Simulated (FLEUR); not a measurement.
**Cu: 5 runs along one coordinate**

System: Cu (Fm-3m, 1 atom in the cell).
Method: Kohn-Sham DFT of a periodic cell, LDA, all-electron, no spin polarisation (FLEUR MaX-R8.1 (later development tree)).

The 5 runs differ only in the geometry, by an even scaling of the cell at fixed fractional positions. The structure derives from an entry of the Crystallography Open Database.

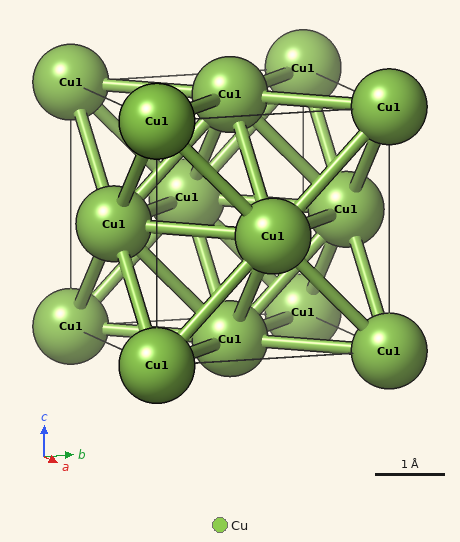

Figure 1. The structure of run 3 (ball-and-stick view of the cell 4 times as large as that of the calculation, set on its symmetry axes, seen slightly off an axis; atoms are numbered from 1 in the order of the input).

### Input of run 3
```
<?xml version="1.0" encoding="UTF-8" standalone="no"?>
<fleurInput fleurInputVersion="0.39">
   <comment>
      Cu                                                                                                  
   </comment>
   <calculationSetup>
      <cutoffs Kmax="4.47" Gmax="13.9" GmaxXC="13.9" numbands="0"/>
      <scfLoop itmax="60" minDistance="0.00001" maxIterBroyd="15" imix="Anderson" alpha="0.05" precondParam="0.0" spinf="2.0" sdNocoIR="T"/>
      <coreElectrons ctail="T" frcor="F" kcrel="0" coretail_lmax="0"/>
      <xcFunctional name="vwn" relativisticCorrections="F"/>
      <magnetism jspins="1"/>
      <soc l_soc="F" theta="0.0" phi="0.0" spav="F"/>
      <expertModes spex="0" secvar="F"/>
      <geometryOptimization l_f="F" forcealpha="1.0" forcemix="BFGS" epsdisp="0.00001" epsforce="0.00001"/>
      <ldaU l_linMix="F" mixParam="0.05" spinf="1.0"/>
   </calculationSetup>
   <cell>
      <bzIntegration valenceElectrons="19.0" mode="hist" fermiSmearingEnergy="0.00183747">
         <kPointListSelection listName="default-1"/>
         <!-- k-points included here -->
         <xi:include xmlns:xi="http://www.w3.org/2001/XInclude" href="kpts.xml"> </xi:include>
      </bzIntegration>
      <!-- symmetry operations included here -->
      <xi:include xmlns:xi="http://www.w3.org/2001/XInclude" href="sym.xml"> </xi:include>
      <bulkLattice scale="1.0000000000">
         <bravaisMatrix>
            <row-1>    0.0000000000000000     3.4156799702145002     3.4156799702145002</row-1>
            <row-2>    3.4156799702145002     0.0000000000000000     3.4156799702145002</row-2>
            <row-3>    3.4156799702145002     3.4156799702145002     0.0000000000000000</row-3>
         </bravaisMatrix>
      </bulkLattice>
   </cell>
   <atomSpecies>
      <species name="Copper (Cu)" element="Cu" atomicNumber="29">
         <mtSphere radius="2.19" gridPoints="741" logIncrement="0.017"/>
         <atomicCutoffs lmax="9" lnonsphr="7"/>
         <electronConfig flipSpins="F">
            <coreConfig>(1s1/2) (2s1/2) (2p1/2) (2p3/2)</coreConfig>
            <valenceConfig>(3s1/2) (3p1/2) (3p3/2) (4s1/2) (3d3/2) (3d5/2)</valenceConfig>
            <stateOccupation state="(4s1/2)" spinUp="0.500000" spinDown="0.500000"/>
         </electronConfig>
         <energyParameters s="4" p="4" d="3" f="4"/>
         <lo type="SCLO" l="0" n="3" eDeriv="0"/>
         <lo type="SCLO" l="1" n="3" eDeriv="0"/>
         <lo type="SCLO" l="1" n="3" eDeriv="1"/>
         <lo type="SCLO" l="2" n="3" eDeriv="2"/>
         <lo type="SCLO" l="3" n="4" eDeriv="2"/>
      </species>
   </atomSpecies>
   <atomGroups>
      <atomGroup species="Copper (Cu)">
         <relPos label="                   1">.0000000000 .0000000000 .0000000000</relPos>
         <force calculate="T" relaxXYZ="TTT"/>
      </atomGroup>
   </atomGroups>
   <output dos="F" band="F" slice="F">
      <checks vchk="F" cdinf="F"/>
      <bandDOS minEnergy="-.5*Htr" maxEnergy="0.5*Htr" sigma="0.015" storeEVData="T"/>
      <vacuumDOS vacdos="F" integ="F" star="F" nstars="0" locx1="0.0" locy1="0.0" locx2="0.0" locy2="0.0" nstm="0" tworkf="0.0"/>
      <unfoldingBand unfoldBand="F" supercellX="1" supercellY="1" supercellZ="1"/>
      <plotting iplot="0" polar="F">
         <plot TwoD="T" vec1="  1.0  0.0  0.0" vec2="  0.0  1.0  0.0" vec3="  0.0  0.0  1.0" zero="  0.0  0.0  0.0" file="plot"/>
      </plotting>
      <chargeDensitySlicing numkpt="0" minEigenval="0.0" maxEigenval="0.0" nnne="0" pallst="F"/>
      <specialOutput eonly="F"/>
      <moessbauerParams electricFieldGradient="T" isomerShift="T" coreHyperfine="T" valenceHyperfine="T"/>
      <magneticCircularDichroism mcd="F" energyLo="-10.0" energyUp="0.0"/>
   </output>
  <!-- We include the file relax.xml here to enable relaxations (see documentation) -->
  <xi:include xmlns:xi="http://www.w3.org/2001/XInclude" href="relax.xml"> <xi:fallback/> </xi:include>
</fleurInput>
```

Command:
```bash
inpgen -f crystal.txt -profile fastHighL; fleur_MPI
```

Lattice vectors (Å) and fractional positions of run 3:
```
   0.000000    1.807500    1.807500
   1.807500    0.000000    1.807500
   1.807500    1.807500    0.000000
Cu  0.000000  0.000000  0.000000
```

Run 4 has the same physical settings and fractional positions; its lattice vectors (Å) are:
```
   0.000000    1.831286    1.831286
   1.831286    0.000000    1.831286
   1.831286    1.831286    0.000000
```

### Results, with one run withheld

| run | volume per atom (Å³) | free energy per atom, from the lowest run given (meV) |
| --- | --- | --- |
| 1 | 11.102 | 0.00 |
| 2 | 11.338 | 8.16 |
| 3 | 11.810 | 38.09 |
| 4 | 12.283 | ? |
| 5 | 12.519 | 108.96 |

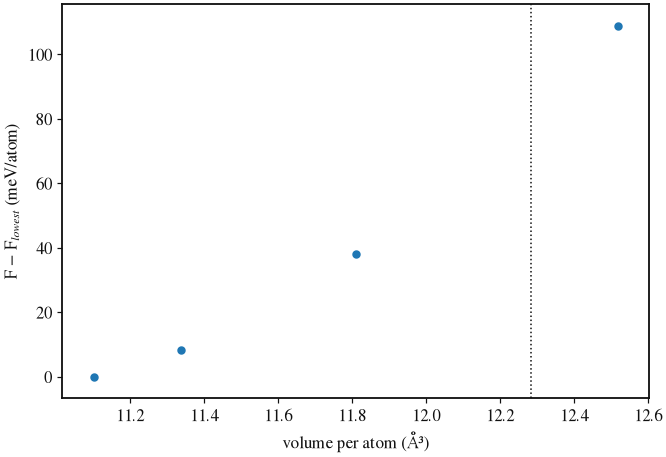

Figure 2. Free energy per atom of the runs given; the dotted line marks run 4.

Fit the runs given and predict run 4.

A quadratic polynomial in V^(−2/3) (the Birch–Murnaghan form), fitted to the 4 runs given, misses them by at most 0.13 meV per atom. With x = V^(−2/3) − 0.19435 Å⁻², it reads F = 27.64 − 6318.9 x + 3.2076e+05 x² (meV per atom). At run 4 it gives 82.33 meV per atom, and the run itself gives 82.49. The fit has no minimum inside this range.

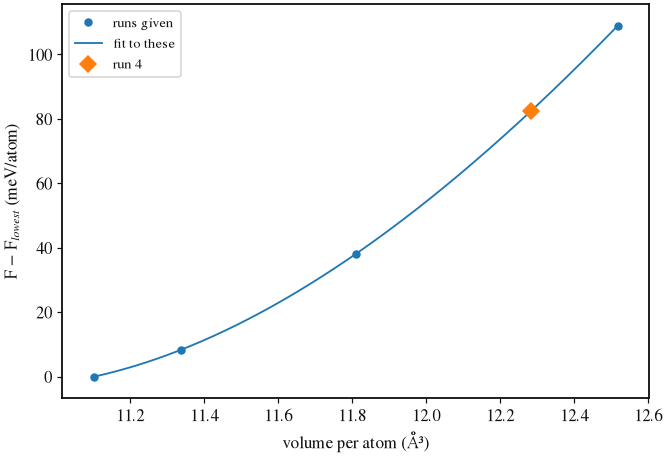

Figure 3. The fit and the withheld run.

### Output (run 4)
```
Welcome to FLEUR        (www.flapw.de)
      MaX-Release 8.1          (www.max-centre.eu)

 ========== k-point set info ==========
 Selected k-point list: default-1
 k-point list type: mesh
 13 x 13 x 13
 Number of k points: 84

 ------------Calculation Setup---------------------------
 Number of MPI-tasks      :            1
 Number of PE/node        :            1
 Number of OMP-threads    :            1
 Most efficient MPI parallelization for:
           1           2           3           4           6           7          12          14          21          28          42          84
 Additional eigenvalue parallelization possible
 Number of basis functions:          172
 Approximate size of matrices (H+S) per k-point:         0.000 GB
 --------------------------------------------------------

 Iteration:     1   Distance:      37.76469156 me/bohr^3

 Iteration:     2   Distance:      27.39955550 me/bohr^3

 Iteration:     3   Distance:       7.48773562 me/bohr^3

 Iteration:     4   Distance:      10.84496538 me/bohr^3

 Iteration:     5   Distance:       1.19901504 me/bohr^3

 Iteration:     6   Distance:       4.56004250 me/bohr^3

 Iteration:     7   Distance:       0.46128408 me/bohr^3

 Iteration:     8   Distance:       0.66630407 me/bohr^3

 Iteration:     9   Distance:       0.00756193 me/bohr^3

 Iteration:    10   Distance:       0.01470131 me/bohr^3

 Iteration:    11   Distance:       0.00103990 me/bohr^3

 Iteration:    12   Distance:       0.00002504 me/bohr^3

 Iteration:    13   Distance:       0.00003298 me/bohr^3

 Iteration:    14   Distance:       0.00000003 me/bohr^3

 ********************************************************************
 Run finished successfully
 Stop message:
   all done
 ********************************************************************
```

Time and hardware: 5 timed runs behind this (LDA equation of state) needed 5.4 to 7 s of wall time each (median 6.5 s), on one thread of Intel Xeon 6975P-C (Granite Rapids). The hosts were shared with other jobs.
